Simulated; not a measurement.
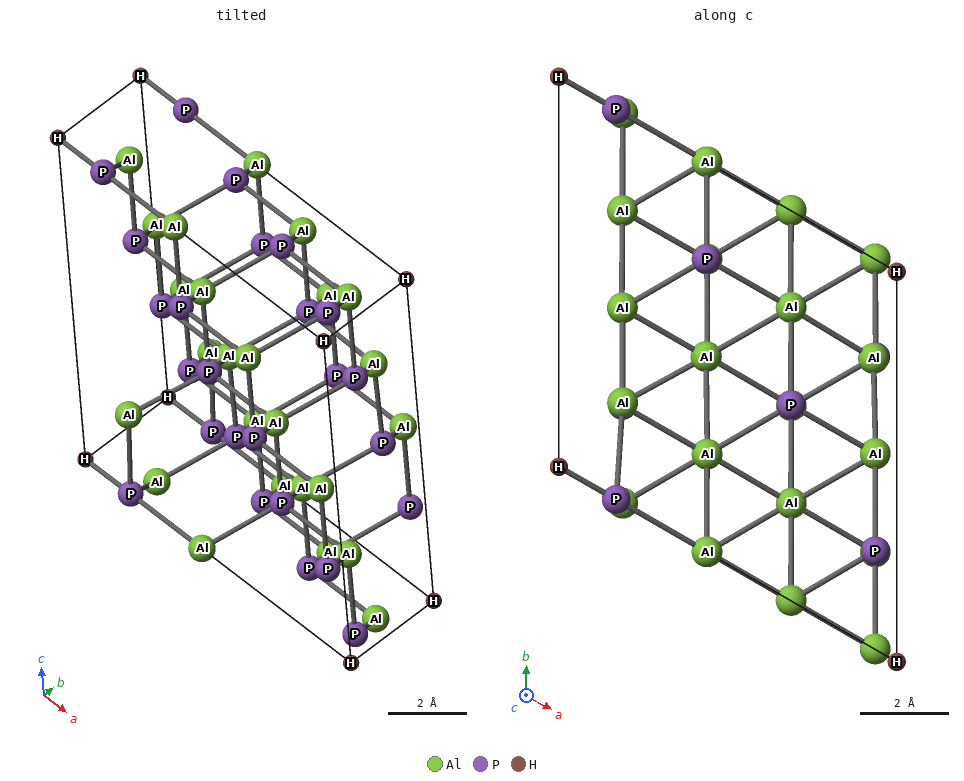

Ball-and-stick representation of a periodic structure, projected slightly off an axis and along the c axis. One simulation cell is framed, with atoms on its boundary repeated.

Al16P16H, a = 9.48 Å, b = 9.48 Å, c = 9.48 Å, α = 109.47°, β = 109.47°, γ = 109.47°.

Results below were computed with DFT PBEsol, scalar-relativistic, plane waves, PAW; the settings were wavefunction cutoff 420 eV, a 2×2×2 grid in reciprocal space, Gaussian smearing of 0.02 eV, collinear spins.

Is the electronic structure metallic or gapped?

Answer. A semiconductor at this level, with a gap of 0.29 eV on the k-mesh (the true edges may lie between mesh points, so the gap can be somewhat smaller).

The initial geometry was a structure listed in the Materials Project, repeated into a supercell with a point defect put in. Later steps of the study changed the cell or its atoms. The atoms were relaxed in a fixed cell with DFT PBEsol, scalar-relativistic, plane waves, PAW.

A run of the PBEsol relaxation behind this (33 atoms in its input) took 8 min of wall time on 4 threads of Arm Neoverse N1, with a peak memory of 1.6 GiB. The host was shared, and the program was a development build.
